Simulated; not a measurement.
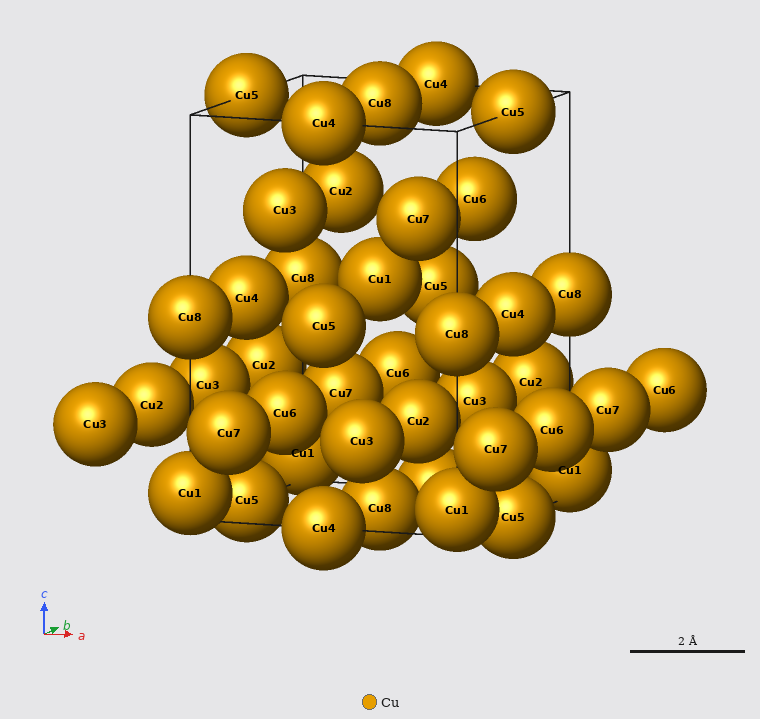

Figure 1. The structure (spheres-only view of the cell 2 times as large as that of the calculation, set on its symmetry axes, seen slightly off an axis; atoms are numbered from 1 in the order of the input). An atom can appear more than once, as a periodic image.

## Cu: one change and its effect

System: Cu (I4mm, 8 atoms in the cell).
Method of run 1: DFT PBE, scalar-relativistic, plane waves, PAW, no spin polarisation.

The structure derives from an entry of the Crystallography Open Database. Text and figures count atoms from 1; the logs count them from 0 in places.

**Input, run 1**
```yaml
crystal:
  lattice:
    - [-3.615, 3.615, 0.0]
    - [-3.615, 0.0, 3.615]
    - [0.0, 3.615, 3.615]
  atoms:
    - { symbol: Cu, position: [-0.0663900415, -0.0663900415, 0.0663900415] }
    - { symbol: Cu, position: [0.5, 0.0, 0.0] }
    - { symbol: Cu, position: [0.0, 0.5, 0.0] }
    - { symbol: Cu, position: [0.0, 0.0, 0.5] }
    - { symbol: Cu, position: [0.5, 0.5, 0.0] }
    - { symbol: Cu, position: [0.5, 0.0, 0.5] }
    - { symbol: Cu, position: [0.0, 0.5, 0.5] }
    - { symbol: Cu, position: [0.5, 0.5, 0.5] }
basis:
  ecutwfc: 420
kpoints:
  mp_grid: { grid: [12, 12, 12] }
hamiltonian:
  xc: pbe
scf:
  occupations: { method: gaussian, width: 0.15 }
output:
  forces: true
  stress: true
  eigenvalues: true
```

Launched with:
```bash
dft run input.yaml --threads 2 --pin off --max-ram 5120MiB --backend cpu --events-out ev --progress --plain --runs-dir out
```

Hardware: 2 threads of Intel Xeon @ 2.90GHz (Ice Lake), 192 GiB of memory available, shared host.

**Output, shortened to warnings, some set-up lines, iterations and results (run 1)**
```
Basis set: ecut = 420 eV, 1837 PW (Γ), exchange–correlation on 72×72×72 points (8 copies of the dense FFT grid, shifted against one another)
Symmetry: 8 space group operations
k-points: 163 of 1728 (time reversal used)
Initial density: superposition of atomic densities (neutral atoms: chi_scale 0, normalization atom), corrected by the library's trained network
[...]
SCF iter   1: F=—  HF=-53000.536601 eV  |F-HF|=—  |Δ(HF+E_count)|=         —  Δρ=1.58e-3  dr2=1.52e-3  ethr=1.77e-3  ⟨swp⟩=4.9  Hψ=47694  notcnv=0  defer=528
SCF iter   2: F=—  HF=-53000.537319 eV  |F-HF|=—  |Δ(HF+E_count)|=   7.18e-4  Δρ=7.06e-4  dr2=3.50e-4  ethr=9.99e-7  ⟨swp⟩=2.3  Hψ=29370  notcnv=0  defer=526
SCF iter   3: F=—  HF=-53000.537425 eV  |F-HF|=—  |Δ(HF+E_count)|=   1.05e-4  Δρ=3.69e-4  dr2=1.47e-4  ethr=2.30e-7  ⟨swp⟩=2.1  Hψ=20609  notcnv=0  defer=526
SCF iter   4: F=—  HF=-53000.537414 eV  |F-HF|=—  |Δ(HF+E_count)|=   1.07e-5  Δρ=8.83e-5  dr2=1.14e-5  ethr=9.68e-8  ⟨swp⟩=2.1  Hψ=19720  notcnv=0  defer=526
SCF iter   5: F=—  HF=-53000.537409 eV  |F-HF|=—  |Δ(HF+E_count)|=   5.23e-6  Δρ=4.49e-5  dr2=1.62e-6  ethr=7.48e-9  ⟨swp⟩=2.0  Hψ=20985  notcnv=0  defer=526
SCF iter   6: F=—  HF=-53000.537409 eV  |F-HF|=—  |Δ(HF+E_count)|=   2.48e-7  Δρ=1.90e-5  dr2=2.68e-7  ethr=1.06e-9  ⟨swp⟩=2.0  Hψ=20976  notcnv=0  defer=526
SCF iter   7: F=—  HF=-53000.537408 eV  |F-HF|=—  |Δ(HF+E_count)|=   4.52e-8  Δρ=1.21e-5  dr2=1.02e-7  ethr=6.58e-11  ⟨swp⟩=8.3  Hψ=69585  notcnv=0
SCF iter   8: F=-53000.537408 eV  HF=-53000.537408 eV  |F-HF|=1.06e-8  |Δ(HF+E_count)|=   1.84e-8  Δρ=3.22e-6  dr2=1.34e-8  ethr=6.58e-11  ⟨swp⟩=3.6  Hψ=41720  notcnv=0
SCF 1 converged in 8 iterations: F = -53000.537408 eV  dr2 = 1.34e-8
SCF converged after 8 iterations
Free energy (F): -53000.537408 eV
Harris-Foulkes:  -53000.537408 eV  (|F-HF|=1.06e-8)
Internal energy: -53000.515009 eV  (E = F + TS)
E sigma→0 (E₀):  -53000.526209 eV
Entropy (-TS):   -0.022399 eV (-2.800 meV/atom)
Fermi energy:    16.792601 eV
--- Per-component energies (eV) ---
  E_band       = -2879.171669
  E_kinetic    = 2402.281612
  E_local      = -32764.931431  (includes V_loc(G=0)·N_el)
  E_nonlocal   = 3119.892071
  E_hartree    = 14452.220146
  E_xc         = -717.608796
  E_vxc        = -926.146796  (∫ρ·V_xc dr)
  E_paw        = -13303.127430  (= ΣΔE_a)
  E_vpaw       = -3614.712374  (= ΣTr[D̂ρ^β])
  E_aug_tail   = 0.002341  (compensation charges beyond the density's cutoff)
  E_ewald      = -26189.243521
  E_smearing   = -0.022399  (= −TS)
  E_closure    = -0.000000  (closes the sum)
  Σ components = -53000.537408   (vs F -53000.537408, Δ=0.00e0)
--- Forces (eV/Å), atoms counted from 1 ---
  atom   1  Cu    -3.88700510    -0.00000000     0.00000000
  atom   2  Cu     0.97361977    -1.28715179    -0.00000000
  atom   3  Cu     0.97361977     0.00000000    -1.28715179
  atom   4  Cu    -0.00269885    -0.00000000    -0.00000000
  atom   5  Cu    -0.00269885    -0.00000000     0.00000000
  atom   6  Cu     0.97361977     0.00000000     1.28715179
  atom   7  Cu     0.97361977     1.28715179     0.00000000
  atom   8  Cu    -0.00209718    -0.00000000     0.00000000
  max |Σ_I F_I| component: 2.09e-5 eV/Å
--- Stress (GPa, compression-positive) ---
        5.898704      -0.000000       0.000000
       -0.000000       7.208692       0.000000
        0.000000       0.000000       7.208692
  P = ⅓ Tr σ = 6.7720 GPa (67.720 kbar)
```

Run 2 used a changed input.

**The two runs side by side**

| quantity | run 1 | run 2 |
| --- | --- | --- |
| outcome | converged | converged |
| free energy per atom (eV) | −6625.0672 | −6625.1617 |
| energy per atom, smearing taken to zero (eV) | −6625.0658 | −6625.1603 |
| gap on the mesh (eV) | 0.00 | 0.00 |
| pressure (GPa) | 6.77 | 2.47 |
| largest force (eV/Å) | 3.887 | 1.284 |
| SCF iterations | 8 | 6 |
| irreducible k-points | 163 | 163 |
| plane waves at Γ | 1837 | 1837 |
| wall time (shared host) | 55 s | 44 s |

Which change of the input explains these differences?

The change (lines with − go, lines with + come):
```diff
-    - { symbol: Cu, position: [-0.0663900415, -0.0663900415, 0.0663900415] }
+    - { symbol: Cu, position: [-0.0248962656, -0.0248962656, 0.0248962656] }
```

With the same functional and potentials, run 2 lies 94.5 meV per atom lower. The pressure goes from 6.77 to 2.47 GPa. The largest force goes from 3.887 to 1.284 eV/Å. The SCF takes 6 iterations against 8.

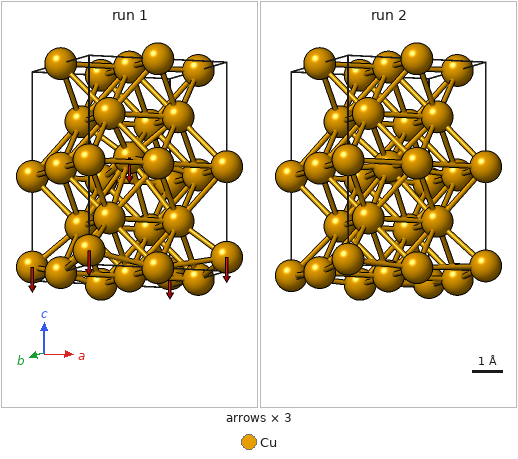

Figure 2. The two input geometries at one scale (ball-and-stick view of the cell 2 times as large as that of the calculation, set on its symmetry axes, seen at an oblique angle). The red arrows on the first give the shifts of the atoms relative to the cell, magnified 3 times. A Cu atom moves most: 0.30 Å. The lattice vectors keep their values. Among the contacts that change: Cu–Cu 2.915 → 2.686 Å, Cu–Cu 2.243 → 2.432 Å, Cu–Cu 2.601 → 2.563 Å.

**Output, shortened to warnings, some set-up lines, iterations and results (run 2)**
```
Basis set: ecut = 420 eV, 1837 PW (Γ), exchange–correlation on 72×72×72 points (8 copies of the dense FFT grid, shifted against one another)
Symmetry: 8 space group operations
k-points: 163 of 1728 (time reversal used)
Initial density: superposition of atomic densities (neutral atoms: chi_scale 0, normalization atom), corrected by the library's trained network
[...]
SCF iter   1: F=—  HF=-53001.292496 eV  |F-HF|=—  |Δ(HF+E_count)|=         —  Δρ=1.02e-3  dr2=4.51e-4  ethr=1.77e-3  ⟨swp⟩=5.0  Hψ=48488  notcnv=0  defer=529
SCF iter   2: F=—  HF=-53001.293184 eV  |F-HF|=—  |Δ(HF+E_count)|=   6.88e-4  Δρ=5.10e-4  dr2=1.17e-4  ethr=2.97e-7  ⟨swp⟩=2.9  Hψ=33872  notcnv=0  defer=528
SCF iter   3: F=—  HF=-53001.293307 eV  |F-HF|=—  |Δ(HF+E_count)|=   1.24e-4  Δρ=1.78e-4  dr2=2.47e-5  ethr=7.67e-8  ⟨swp⟩=2.1  Hψ=20359  notcnv=0  defer=528
SCF iter   4: F=—  HF=-53001.293305 eV  |F-HF|=—  |Δ(HF+E_count)|=   2.28e-6  Δρ=5.15e-5  dr2=1.90e-6  ethr=1.63e-8  ⟨swp⟩=2.3  Hψ=20631  notcnv=0  defer=528
SCF iter   5: F=—  HF=-53001.293305 eV  |F-HF|=—  |Δ(HF+E_count)|=   9.48e-8  Δρ=1.85e-5  dr2=2.81e-7  ethr=1.25e-9  ⟨swp⟩=2.0  Hψ=21015  notcnv=0  defer=528
SCF iter   6: F=-53001.293305 eV  HF=-53001.293305 eV  |F-HF|=6.78e-8  |Δ(HF+E_count)|=   2.81e-8  Δρ=7.79e-6  dr2=4.85e-8  ethr=6.58e-11  ⟨swp⟩=8.3  Hψ=69020  notcnv=0
SCF 1 converged in 6 iterations: F = -53001.293305 eV  dr2 = 4.85e-8
SCF converged after 6 iterations
Free energy (F): -53001.293305 eV
Harris-Foulkes:  -53001.293305 eV  (|F-HF|=6.78e-8)
Internal energy: -53001.270955 eV  (E = F + TS)
E sigma→0 (E₀):  -53001.282130 eV
Entropy (-TS):   -0.022350 eV (-2.794 meV/atom)
Fermi energy:    16.787277 eV
--- Per-component energies (eV) ---
  E_band       = -2875.182518
  E_kinetic    = 2400.042202
  E_local      = -32454.582692  (includes V_loc(G=0)·N_el)
  E_nonlocal   = 3118.191523
  E_hartree    = 14299.956560
  E_xc         = -716.881911
  E_vxc        = -925.155848  (∫ρ·V_xc dr)
  E_paw        = -13302.438471  (= ΣΔE_a)
  E_vpaw       = -3613.588386  (= ΣTr[D̂ρ^β])
  E_aug_tail   = 0.002428  (compensation charges beyond the density's cutoff)
  E_ewald      = -26345.560595
  E_smearing   = -0.022350  (= −TS)
  E_closure    = 0.000000  (closes the sum)
  Σ components = -53001.293305   (vs F -53001.293305, Δ=0.00e0)
--- Forces (eV/Å), atoms counted from 1 ---
  atom   1  Cu    -1.28415731    -0.00000000     0.00000000
  atom   2  Cu     0.32340493    -0.36235949    -0.00000000
  atom   3  Cu     0.32340493     0.00000000    -0.36235949
  atom   4  Cu    -0.00321293    -0.00000000    -0.00000000
  atom   5  Cu    -0.00321293    -0.00000000     0.00000000
  atom   6  Cu     0.32340493     0.00000000     0.36235949
  atom   7  Cu     0.32340493     0.36235949     0.00000000
  atom   8  Cu    -0.00303337     0.00000000     0.00000000
  max |Σ_I F_I| component: 3.20e-6 eV/Å
--- Stress (GPa, compression-positive) ---
        2.448378       0.000000       0.000000
        0.000000       2.485291       0.000000
        0.000000       0.000000       2.485291
  P = ⅓ Tr σ = 2.4730 GPa (24.730 kbar)
```

For run 1: The cell is under a pressure of 6.8 GPa at this level, so it is not at its volume of zero pressure.
